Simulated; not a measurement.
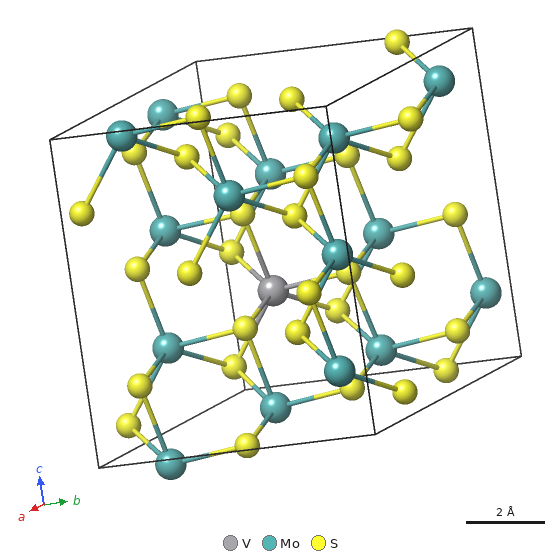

An orthographic ball-and-stick view of the structure, slightly off an axis. The supercell is drawn as a box. The host is MoS2, in a cell of 39 sites, and the cell carries a charge of +1.

Question: What defect is present?

Answer: Vanadium on a molybdenum site (a substitutional impurity). It is bonded to six S in a trigonal prismatic arrangement at about 2.4 Å. Some metal-metal contacts may not be counted.

The calculation used DFT PBE, scalar-relativistic, plane waves, PAW, with wavefunction cutoff 420 eV, a 2×2×2 grid in reciprocal space, Gaussian smearing of 0.01 eV, collinear spins.

Question: Is the defect magnetic?

Answer: No net moment in this solution.

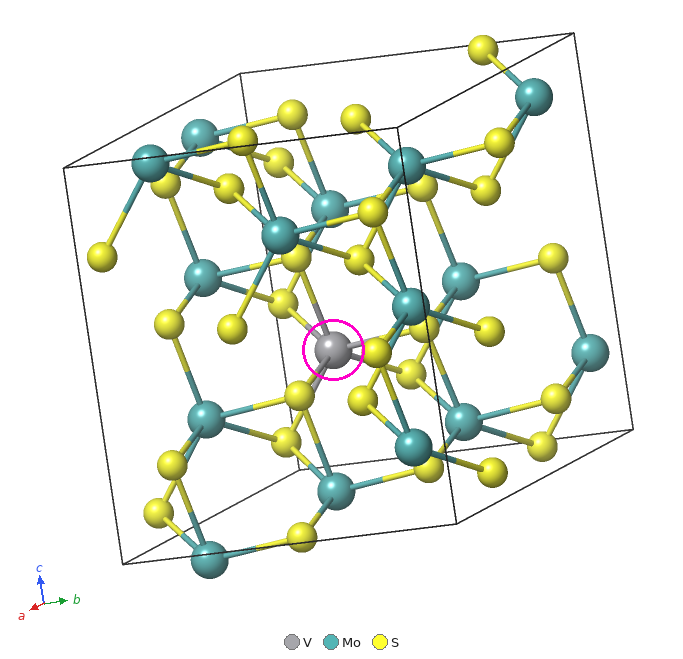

The same cell with a ring at the defect's site.

The atoms were relaxed in the host's cell with DFT PBE, scalar-relativistic, plane waves, PAW.

Run time: the PBE relaxation behind this (39 atoms in its input) needed 2 min on 4 threads of Intel Xeon Platinum 8488C (Sapphire Rapids), with a peak memory of 3.8 GiB. The machine was shared, and the program was a development build.
